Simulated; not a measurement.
## Mo3HS6: single-point calculation

- system: Mo3HS6 (slab, 10 atoms in the cell)
- method: DFT PBEsol, scalar-relativistic, plane waves, PAW, no spin polarisation

The structure derives from an entry of the Crystallography Open Database. It belongs to a series of runs on one base structure; here: H lifted by +0.30 A from its best place. Figures and captions count atoms from 1; the log counts them from 0 in places.

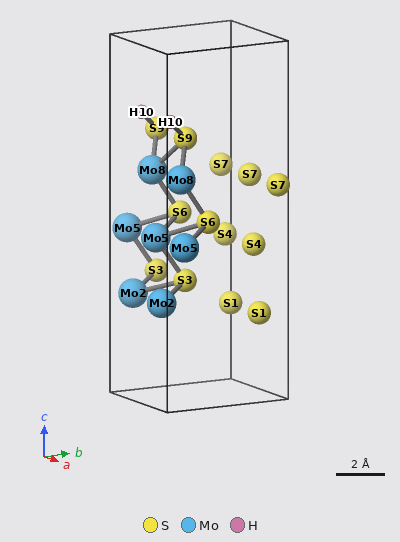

The structure as given in the input (ball-and-stick view of the 2 × 1 repeat of the cell, with the vacuum cut short, seen slightly off an axis; atoms are numbered from 1 in the order of the input). An atom can appear more than once, as a periodic image.

Summary

```csv
quantity,value
outcome,converged
electrons treated,79
free energy,−20021.1315 eV
"work function, top face",3.99 eV
"work function, bottom face",4.96 eV
Fermi energy,0.668 eV
gap on the k-point mesh,none (metallic)
work function (upper face),3.99 eV
largest force (length of the vector),3.987 eV/Å
hardware,"4 threads of Intel Xeon @ 2.50GHz (Skylake/Cascade Lake), 32 GiB of memory available, shared host"
wall time,20 s (CPU time 79 s)
peak memory,1.2 GiB
```

Notes

Warnings of the run: the exchange-correlation potential is rough where the density is thin. The cell holds an odd number of electrons but the run has no spin polarisation.

Input
```yaml
crystal:
  lattice:
    - [3.1204068985, 0.0, 0.0]
    - [-1.5602034492, 6.1523257957, 0.0]
    - [0.0, 0.0, 25.6597815141]
  atoms:
    - { symbol: S, position: [0.8927216587, 0.7854433174, 0.3312576919] }
    - { symbol: Mo, position: [0.532155393, 0.0643107859, 0.3568487551] }
    - { symbol: S, position: [0.1715891272, 0.3431782543, 0.3824398182] }
    - { symbol: S, position: [0.4248770516, 0.8497541032, 0.4354374436] }
    - { symbol: Mo, position: [0.0634283179, 0.1268429315, 0.4560351157] }
    - { symbol: S, position: [0.7047428115, 0.4094654124, 0.4861970894] }
    - { symbol: S, position: [0.9628665561, 0.9257405526, 0.5411345583] }
    - { symbol: Mo, position: [0.6028601598, 0.205722103, 0.5588565878] }
    - { symbol: S, position: [0.1730160878, 0.3460381128, 0.6172031673] }
    - { symbol: H, position: [0.3396827545, 1.1793714461, 0.650864043] }
basis:
  ecutwfc: 420
kpoints:
  mp_grid: { grid: [10, 5, 1] }
hamiltonian:
  xc: pbesol
scf:
  occupations: { method: gaussian, width: 0.1 }
output:
  forces: true
  stress: true
  eigenvalues: true
  write_density: true
  write_potential: true
  elf: true
  volumetric_format: npy
efield:
  axis: 3
  dipole_correction: true
  ramp_width: 0.04
```

Launched with:
```bash
dft run input.yaml --threads 4 --pin off --max-ram 10240MiB --backend cpu --events-out ev --progress --plain --runs-dir out
```

Log
```
Engine: dft, x86_64-unknown-linux-gnu
Pseudopotentials: kind: paw
Pseudopotential: S, paw, valence charge 6, recommended cutoff 420 eV (normal), S.paw
Pseudopotential: Mo, paw, valence charge 14, recommended cutoff 420 eV (normal), Mo.paw
Pseudopotential: H, paw, valence charge 1, recommended cutoff 420 eV (normal), H.paw
Functional definition: PBEsol
  exchange = pbesol_x
  correlation = pbesol_c
Crystal: 10 atoms, lattice volume = 492.610 Å³
Basis set: ecut = 420 eV, 9633 PW (Γ), exchange–correlation on 48×90×360 points (8 copies of the dense FFT grid, shifted against one another)
Bands: 50, of which v1, the nominal top of the filled ones, is band 40 counted from 1 (39 counted from 0)
Symmetry: 1 space group operations
Space group: P1 (ITA 1), of the structure as read, at distance tolerance 7.9e-5 Å
k-points: 26 of 50 (time reversal used)
Non-local potential: S, projectors of the file, l = 0: 2, l = 1: 2, l = 2: 2
Non-local potential: Mo, projectors of the file, l = 0: 3, l = 1: 2, l = 2: 2, l = 3: 1
Non-local potential: H, projectors of the file, l = 0: 2, l = 1: 1
PAW form: soft (Blöchl's): semilocal exchange-correlation on the pseudo side does not see the compensation charge
PAW frozen core: S, regenerated for the run's functional, and the local potential with it (the file was generated under x = pbe(κ = 0.804, μ = 0.2195149727645171), c = pbe(β = 0.06672455060314922))
PAW frozen core: Mo, regenerated for the run's functional, and the local potential with it (the file was generated under x = pbe(κ = 0.804, μ = 0.2195149727645171), c = pbe(β = 0.06672455060314922))
PAW one-centre angular grid: S, 110 points (default); XC on 64 Gauss nodes
PAW one-centre angular grid: Mo, 590 points (default); XC on 64 Gauss nodes
PAW one-centre angular grid: H, 110 points (default); XC on 64 Gauss nodes
Initial density: superposition of atomic densities (neutral atoms: chi_scale 0, normalization atom), corrected by the library's trained network
Initial wavefunctions: pseudopotential atomic-orbital guess
Functional: x = pbesol(κ = 0.804, μ = 0.12345679012345678), c = pbesol(β = 0.046)
SCF iter   1: F=—  HF=-20021.194559 eV  |F-HF|=—  |Δ(HF+E_count)|=         —  Δρ=7.39e-3  dr2=7.05e-1  ethr=1.77e-3  p=0.087 e·Å  D=3.19e-2 V/Å  ΔV_dip=-0.82 eV  dr2_dipole=1.10e-1  V_vac-E_F(+/−)=3.74/4.55 eV  ⟨swp⟩=8.3  Hψ=6123  notcnv=0
efield: sawtooth ramp at fractional position 0.9711 (placed from the atoms, in the widest stretch of the axis that holds none; the zero of the levels goes with the place), width 0.0400; the density the first Hamiltonian is built on has a dipole p = 0.087 e·Å; the dipole correction subtracts the counter field D = 3.19e-2 V/Å, which shifts the + side's vacuum level by -0.82 eV against the − side's; the planar-averaged density in the ramp window peaks in size at 2.5e-6 e/Å³
preconditioner: auto → LDOS  [insulator: Δε(μ)=0.142 eV  Ē_g=7.498 eV  σ=0.100 eV  W_gap=0.68  n_scr=46 (ndim 8)  ℏωp=12.4 eV  f_vac=0.609  D(μ)=1.02/eV (n_scr^D=4)  ε∞_Penn≈3.7  β→1.0]
SCF iter   2: F=—  HF=-20021.855481 eV  |F-HF|=—  |Δ(HF+E_count)|=   6.61e-1  Δρ=1.97e-2  dr2=2.17e1  ethr=8.93e-4  p=-0.006 e·Å  D=-2.32e-3 V/Å  ΔV_dip=0.06 eV  dr2_dipole=6.70e0  V_vac-E_F(+/−)=5.07/5.01 eV  ⟨swp⟩=3.3  Hψ=2603  notcnv=0  defer=71  recentre
SCF iter   3: F=—  HF=-20021.152316 eV  |F-HF|=—  |Δ(HF+E_count)|=   7.03e-1  Δρ=4.66e-3  dr2=2.86e-1  ethr=8.93e-4  p=0.090 e·Å  D=3.31e-2 V/Å  ΔV_dip=-0.85 eV  dr2_dipole=4.88e-2  V_vac-E_F(+/−)=3.84/4.69 eV  ⟨swp⟩=3.7  Hψ=2671  notcnv=0  defer=40
SCF iter   4: F=—  HF=-20021.136819 eV  |F-HF|=—  |Δ(HF+E_count)|=   1.55e-2  Δρ=1.39e-3  dr2=2.92e-2  ethr=3.62e-4  p=0.102 e·Å  D=3.75e-2 V/Å  ΔV_dip=-0.96 eV  dr2_dipole=1.05e-5  V_vac-E_F(+/−)=3.94/4.91 eV  ⟨swp⟩=1.2  Hψ=1435  notcnv=0  defer=35
SCF iter   5: F=—  HF=-20021.131782 eV  |F-HF|=—  |Δ(HF+E_count)|=   5.04e-3  Δρ=3.72e-4  dr2=2.38e-3  ethr=3.70e-5  p=0.098 e·Å  D=3.59e-2 V/Å  ΔV_dip=-0.92 eV  dr2_dipole=2.71e-4  V_vac-E_F(+/−)=4.01/4.94 eV  ⟨swp⟩=2.0  Hψ=1837  notcnv=0  defer=35
SCF iter   6: F=—  HF=-20021.131525 eV  |F-HF|=—  |Δ(HF+E_count)|=   2.57e-4  Δρ=1.55e-4  dr2=3.64e-4  ethr=3.01e-6  p=0.102 e·Å  D=3.74e-2 V/Å  ΔV_dip=-0.96 eV  dr2_dipole=5.34e-5  V_vac-E_F(+/−)=3.99/4.95 eV  ⟨swp⟩=2.0  Hψ=1906  notcnv=0  defer=38
SCF iter   7: F=—  HF=-20021.131556 eV  |F-HF|=—  |Δ(HF+E_count)|=   3.11e-5  Δρ=5.96e-5  dr2=6.03e-5  ethr=4.61e-7  p=0.102 e·Å  D=3.76e-2 V/Å  ΔV_dip=-0.97 eV  dr2_dipole=3.12e-6  V_vac-E_F(+/−)=3.99/4.95 eV  ⟨swp⟩=2.3  Hψ=1785  notcnv=0  defer=39
SCF iter   8: F=—  HF=-20021.131456 eV  |F-HF|=—  |Δ(HF+E_count)|=   9.97e-5  Δρ=2.62e-5  dr2=4.33e-6  ethr=7.64e-8  p=0.103 e·Å  D=3.78e-2 V/Å  ΔV_dip=-0.97 eV  dr2_dipole=2.20e-7  V_vac-E_F(+/−)=3.99/4.95 eV  ⟨swp⟩=2.2  Hψ=1699  notcnv=0  defer=46
SCF iter   9: F=—  HF=-20021.131459 eV  |F-HF|=—  |Δ(HF+E_count)|=   2.89e-6  Δρ=1.89e-5  dr2=4.78e-6  ethr=5.48e-9  p=0.103 e·Å  D=3.77e-2 V/Å  ΔV_dip=-0.97 eV  dr2_dipole=1.45e-7  V_vac-E_F(+/−)=3.99/4.96 eV  ⟨swp⟩=2.2  Hψ=2173  notcnv=0  defer=46
SCF iter  10: F=—  HF=-20021.131459 eV  |F-HF|=—  |Δ(HF+E_count)|=   4.32e-8  Δρ=6.76e-6  dr2=5.44e-7  ethr=5.48e-9  p=0.103 e·Å  D=3.78e-2 V/Å  ΔV_dip=-0.97 eV  dr2_dipole=5.99e-8  V_vac-E_F(+/−)=3.99/4.96 eV  ⟨swp⟩=2.0  Hψ=1784  notcnv=0  defer=46
SCF iter  11: F=-20021.131459 eV  HF=-20021.131459 eV  |F-HF|=2.69e-8  |Δ(HF+E_count)|=   1.99e-7  Δρ=1.98e-6  dr2=2.12e-8  ethr=1.27e-10  p=0.103 e·Å  D=3.78e-2 V/Å  ΔV_dip=-0.97 eV  dr2_dipole=3.44e-10  V_vac-E_F(+/−)=3.99/4.96 eV  ⟨swp⟩=17.5  Hψ=11147  notcnv=0
SCF 1 converged in 11 iterations: F = -20021.131459 eV  dr2 = 2.12e-8
  greatest PAW one-centre occupation: 0.999 electrons in one spin orbital (limit 2), on the Mo atom at site 7 (counted from 0), in its partial waves of l = 0
```

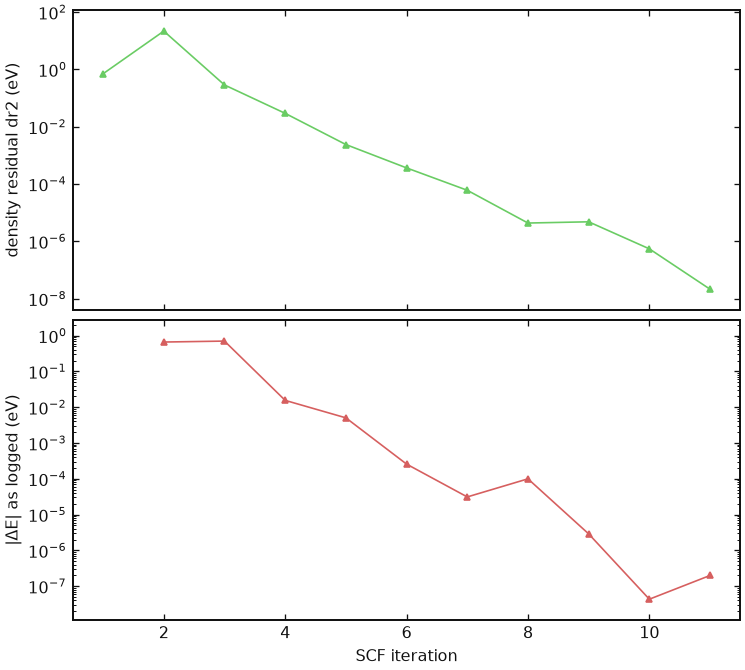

Convergence of the self-consistent field: density residual dr2 and size of the energy change against the SCF iteration. The residual comes down, with one marked jump up, by a factor of about 30, at step 2.

```
WARN: The output density's exchange-correlation potential varies sharply where the density is thin. Do not read a vacuum level from v_tot or v_xc, or from such a field of the output density. On a cell that repeats whose density bears no net charge and no dipole along the vacuum's axis use v_es (v_loc + v_h of the components); under efield.dipole_correction with no amplitude use v_es + v_field, which holds any external_charges[].barrier, or the levels of the report's work_function block, which leave it out; under a non-zero efield.amplitude the vacuum is tilted and has no level; on a cell that repeats and bears such a dipole with no correction it is tilted too, and efield.dipole_correction with no amplitude gives each side of its ramp a level where efield: is served; in a cell that repeats whose density bears a net charge (total_charge, or a fill off its count) it is curved and has none; of a slab under crystal.periodic whose density bears no net charge use v_es, which has a level on each side, short of where the two are joined; of another it falls or rises all the way out and has none; of a slab beside external_charges read slab_vacuum_level instead, which it has where they leave it neutral. The grid or the basis barely resolves most such structure, and the values can differ between equally converged runs; as a rule a tighter scf.convergence.dr2_threshold does not remove it. Where the density itself ripples (under the LDA too) a higher basis.ecutwfc lessens it. The files hold the spikes' plane waves up to the density's cutoff. Files: v_tot_of_output_density and the like, and their columns of v_z.tsv (output.write_potential); v_xc_of_output_density and the like, and their columns of v_comp_z.tsv (output.write_potential_components). Measured: with its Gaussian average of σ = 0.25 Å subtracted twice, the exchange-correlation potential is over 0.1 eV at 656 of the grid points where the equally averaged density (valence and model cores) is under 1e-3 e/Å³, and 0.466 eV at the most among them, at an averaged density of 6.6e-4 e/Å³. The input density's (outcome.potential() and, of a run that writes arrays, v_tot and v_xc) is over 0.1 eV, so measured, at 656 points of its own thin density, 0.466 eV at the most. See output.write_potential in the manual, Limitations
SCF converged after 11 iterations
Free energy (F): -20021.131459 eV
Harris-Foulkes:  -20021.131459 eV  (|F-HF|=2.69e-8)
Internal energy: -20021.122968 eV  (E = F + TS)
E sigma→0 (E₀):  -20021.127214 eV
Entropy (-TS):   -0.008491 eV (-0.849 meV/atom)
Fermi energy:    0.668283 eV
Dipole field:    D = 0.037823 V/Å  (p = 0.102968 e·Å, saw-weighted, corrected)
Work function:   Φ+ = 3.9858 eV   Φ− = 4.9563 eV
Levels:          The Fermi level and band energies are counted from a zero that moves with the ramp; work functions are not
--- Per-component energies (eV) ---
  E_band       = -1273.641836
  E_kinetic    = 1977.419699
  E_local      = -64248.905588  (includes V_loc(G=0)·N_el)
  E_nonlocal   = 608.672589
  E_hartree    = 31035.683221
  E_xc         = -1130.621106
  E_vxc        = -1218.215891  (∫ρ·V_xc dr)
  E_paw        = -12937.126686  (= ΣΔE_a)
  E_vpaw       = -466.102472  (= ΣTr[D̂ρ^β])
  E_aug_tail   = -0.000857  (compensation charges beyond the density's cutoff)
  E_efield     = 0.001947  (sawtooth field / dipole correction)
  E_vefield    = 2.116322  (∫n·V_field dr)
  E_ewald      = 24672.754219
  E_core_change = 0.999594  (= ΣΔE_core)
  E_smearing   = -0.008491  (= −TS)
  E_closure    = 0.000000  (closes the sum)
  Σ components = -20021.131459   (vs F -20021.131459, Δ=0.00e0)
--- Forces (eV/Å), atoms counted from 1 ---
  atom   1  S      0.01072657     1.55001483    -0.55666376
  atom   2  Mo     0.04646674    -2.85387131     2.78314573
  atom   3  S      0.01335272     0.85743563    -1.23973178
  atom   4  S     -0.02946050     0.30165114    -1.20634742
  atom   5  Mo    -0.02534334     0.07323488     0.36778628
  atom   6  S      0.13376227     0.14154521    -0.14304407
  atom   7  S      0.09888451     0.24231708     0.19583738
  atom   8  Mo     0.02596400    -0.93054655    -1.08601071
  atom   9  S      0.47999944    -0.36030553     2.11557813
  atom  10  H     -0.75435730     0.97851190    -1.23055223
  max |Σ_I F_I| component: 1.27e-5 eV/Å
--- Stress (GPa, compression-positive) ---
       -0.355716       0.195137      -0.507525
        0.195137      -0.502679       0.685364
       -0.507525       0.685363      -0.739395
  P = ⅓ Tr σ = -0.5326 GPa (-5.326 kbar)
--- Band table (eV; the first three rows and the last of 26) ---
  k-point 0: bands = ["-60.8977", "-60.7250", "-60.5981", "-35.2060", "-35.0945", "-34.9228", "-34.9148", "-34.8915", "-34.7501", "-34.7157", "-34.7041", "-34.6423", "-14.2704", "-13.8118", "-12.9642", "-12.8182", "-12.6732", "-11.6605", "-6.0691", "-5.9881", "-5.5629", "-5.1528", "-4.6872", "-4.1225", "-3.7062", "-3.2485", "-3.2195", "-3.0994", "-2.6759", "-2.4024", "-2.1213", "-1.5492", "-1.4058", "-1.1536", "-0.9702", "-0.7315", "-0.6118", "-0.3596", "-0.2789", "0.1712", "0.8075", "1.1696", "1.7216", "2.0062", "2.1431", "2.5478", "2.7610", "2.8838", "3.8061", "3.9057"]
  k-point 1: bands = ["-60.8977", "-60.7250", "-60.5981", "-35.2060", "-35.0945", "-34.9228", "-34.9148", "-34.8915", "-34.7501", "-34.7157", "-34.7041", "-34.6423", "-14.2118", "-13.7742", "-13.0053", "-12.8436", "-12.7033", "-11.7286", "-6.1013", "-5.7706", "-5.6334", "-5.0656", "-4.5707", "-4.1327", "-3.6541", "-3.2487", "-3.2384", "-3.0717", "-2.6852", "-2.6252", "-2.0956", "-1.6561", "-1.4561", "-1.3976", "-1.0611", "-0.6824", "-0.5708", "-0.2964", "-0.1503", "0.2212", "0.7570", "1.0989", "1.7624", "1.9644", "2.2073", "2.5247", "2.6896", "2.9474", "3.8280", "4.0260"]
  k-point 2: bands = ["-60.8977", "-60.7250", "-60.5981", "-35.2060", "-35.0945", "-34.9228", "-34.9148", "-34.8915", "-34.7501", "-34.7157", "-34.7041", "-34.6423", "-14.1104", "-13.6490", "-13.2387", "-12.8252", "-12.7011", "-11.8492", "-6.1751", "-5.7599", "-5.1967", "-4.8975", "-4.4379", "-4.2709", "-3.5185", "-3.3298", "-3.2462", "-3.1048", "-3.0128", "-2.6310", "-2.1032", "-1.9428", "-1.4919", "-1.4346", "-1.0889", "-0.7849", "-0.5668", "-0.3264", "0.0220", "0.4021", "0.6850", "0.9597", "1.7752", "1.9036", "2.3405", "2.4856", "2.5999", "3.0185", "3.8922", "4.2014"]
  k-point 25: bands = ["-60.8724", "-60.6981", "-60.5759", "-35.2503", "-35.1757", "-35.1111", "-35.0010", "-34.8924", "-34.8603", "-34.8180", "-34.7514", "-34.6912", "-12.9930", "-12.6344", "-12.4190", "-12.1948", "-12.0603", "-11.1515", "-6.5357", "-6.0031", "-5.8229", "-5.0699", "-4.8735", "-4.4843", "-4.2506", "-3.9217", "-3.9020", "-3.5639", "-3.4041", "-3.1640", "-2.9628", "-2.7530", "-2.5207", "-2.2956", "-2.1048", "-1.3962", "-1.1659", "-0.0082", "0.4150", "0.9704", "1.1078", "1.8521", "2.1043", "2.3927", "2.5541", "2.7802", "2.8858", "3.4827", "3.7555", "4.7276"]
```

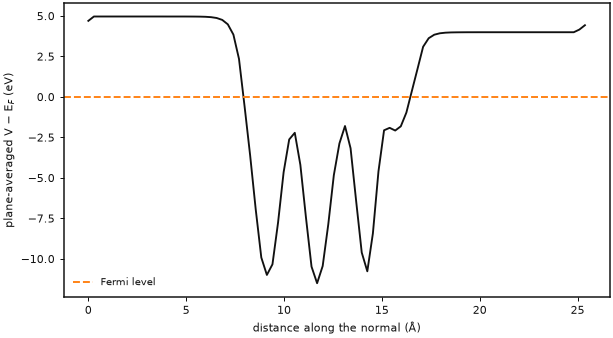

Plane average of the electrostatic potential energy of an electron across the cell, from the Fermi level. The vacuum level lies 3.99 eV above the Fermi level on the upper side and 4.96 eV on the lower.

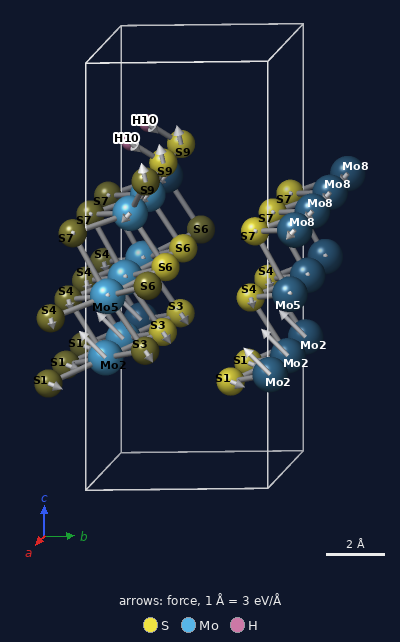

Forces on the atoms as white arrows (ball-and-stick view of the 2 × 1 repeat of the cell, with the vacuum cut short, seen slightly off an axis; neighbours outside the cell are drawn fainter; atoms are numbered from 1 in the order of the input); the smallest are left out. The largest act on Mo2 (3.99 eV/Å); S9 (2.20 eV/Å); H10 (1.74 eV/Å); S1 (1.65 eV/Å), among others. The geometry is not a stationary point of this energy.

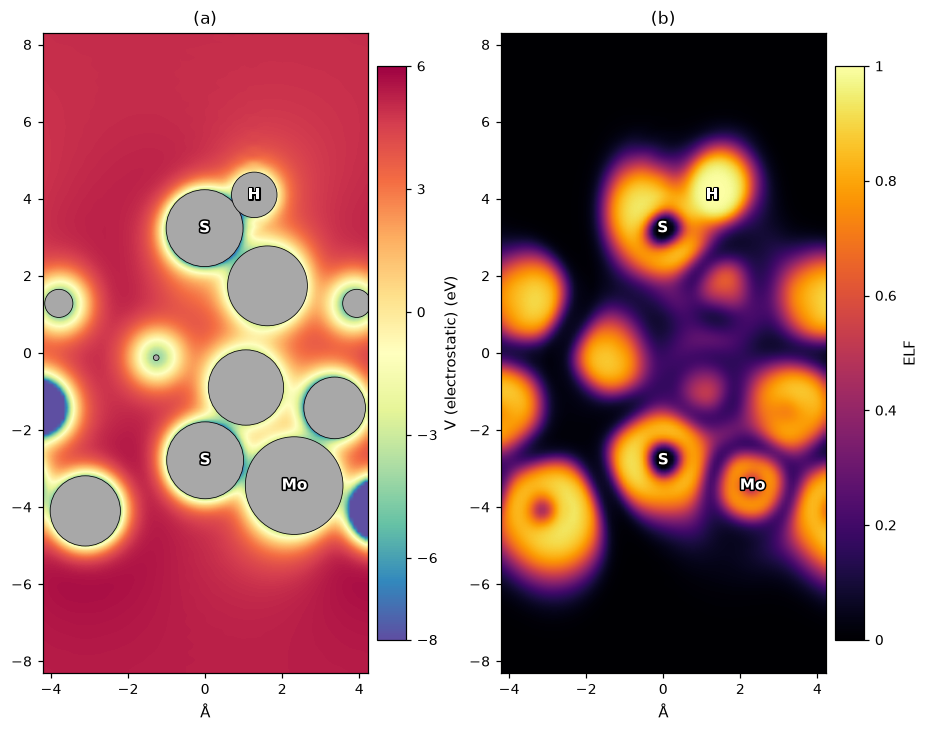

(a) electrostatic potential energy of an electron; (b) electron localisation function on the (110) plane of the calculation cell, a cut from vacuum to vacuum. Grey discs, where drawn, cover atomic cores. Atoms in the plane: Mo, S and H. S–H (1.55 Å): the ELF climbs to about 1 towards the hydrogen, as it does in any bond to H. Mo–S (2.41 Å): the ELF is about 0.35 at the midpoint. The strong features right at Mo lie inside the PAW spheres (semicore, d or f shells) and say nothing about bonding. The fields are those of the smooth PAW valence density.

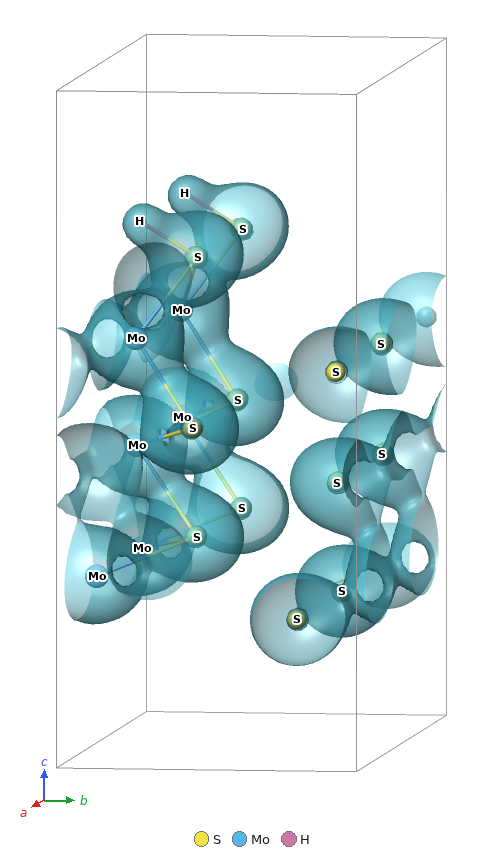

Isosurface of the valence charge density (pseudo) at 0.5 e/Å³ (cyan), seen slightly off an axis. Sticks mark near contacts. At this value the density is joined into chains; it holds about 70 % of the electrons treated as valence (semicore included). On the grid the lowest density along these lines, outside the cores, is 0.95 e/Å³ (S–H, 1.55 Å), 0.82 e/Å³ (Mo–S, 2.25 Å), 0.69 e/Å³ (Mo–S, 2.31 Å) and 0.64 e/Å³ (Mo–S, 2.37 Å).
